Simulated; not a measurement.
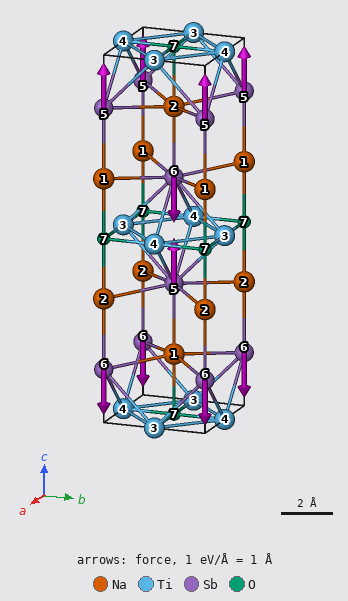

Starting geometry of crystalline Na$_{2}$Ti$_{2}$Sb$_{2}$O (set up in I4/mmm) (coarse preliminary run) with the computed forces as purple arrows. A ball-and-stick model of the conventional cell (2 times the calculation's cell), seen slightly off an axis. Lengths and directions refer to the drawn axes.

Case: Li replaced by Na, relaxed.

The calculation used an electronic-structure code, DFT PBE+D3(BJ), scalar-relativistic, plane waves, PAW.

Input
```yaml
crystal:
  lattice:
    - [-2.1506502453, 2.1506502453, 7.5749143498]
    - [2.1506502453, -2.1506502453, 7.5749143498]
    - [2.1506502453, 2.1506502453, -7.5749143498]
  atoms:
    - { symbol: Na, position: [0.6632574023, 0.6632574023, 0.0] }
    - { symbol: Na, position: [0.3367425977, 0.3367425977, 0.0] }
    - { symbol: Ti, position: [0.5, 0.0, 0.5], spin: 0.27 }
    - { symbol: Ti, position: [0.0, 0.5, 0.5], spin: 0.27 }
    - { symbol: Sb, position: [0.8554761577, 0.8554761577, 0.0] }
    - { symbol: Sb, position: [0.1445238423, 0.1445238423, 0.0] }
    - { symbol: O, position: [0.5, 0.5, 0.0] }
basis:
  ecutwfc: 420
kpoints:
  mp_grid: { grid: [6, 6, 6] }
hamiltonian:
  xc: pbe
  dispersion: d3bj
scf:
  occupations: { method: gaussian, width: 0.1 }
output:
  forces: true
  stress: true
  eigenvalues: true
  populations: true
magnetization:
  spin_polarized: true
relax:
  adjacent_minimum: "off"
  f_tol: 0.0325
  max_steps: 70
  cell: { stress_tol: 0.24 }
```

Command:
```bash
dft run input.yaml --threads 2 --pin off --max-ram 5120MiB --backend cpu --events-out ev --progress --plain --runs-dir out
```

Is this structure relaxed? If not, where do the atoms go?

Answer. It isn't relaxed: the largest force vector, on Sb atoms, is 1.88 eV/Å. The final displacements follow the starting forces only in part (cosine between the two patterns 0.74). The energy falls by 0.891 eV per cell of the calculation in 4 accepted moves (5 points after the start). The largest force component goes from 1.9 to 0.02 eV/Å. The pressure goes from −5.82 to −0.08 GPa. At 1 point the geometry stayed and the basis and grid were re-selected for the new cell (energy shift of 4.3 meV per cell of the calculation at most each time). The largest moves relative to the cell, 0.34 Å, are those of Sb5 and Sb6. Sb5 goes along +c. Largest moves by element: Sb 0.34 Å, Na 0.33 Å. Ti and O stay in place. Cell: a = b 4.301 → 4.101 Å (−4.7 %), c 15.150 → 16.286 Å (+7.5 %). Volume −2.3 %. Near-neighbour distances that change, for instance: Na1–O7 2.473 → 2.985 Å, Na1–Sb5 2.912 → 3.139 Å, Ti3–Sb5 3.069 → 2.877 Å, Ti3–Ti4 3.041 → 2.900 Å. Bond angles that change, for instance: Sb6–Na1–Sb6 169.3° → 143.1°, Sb5–Na1–Sb6 95.3° → 108.4°, Sb6–Na1–Sb6 89.5° → 84.3°. The space group stays I4/mmm (No. 139).

Cost: the PBE+D3(BJ) cell relaxation behind this (7 atoms in its input) needed 1.9 min of wall time on 2 threads of Arm Neoverse V1, with a peak memory of 0.67 GiB. The host was shared with other jobs. The program was a development build.
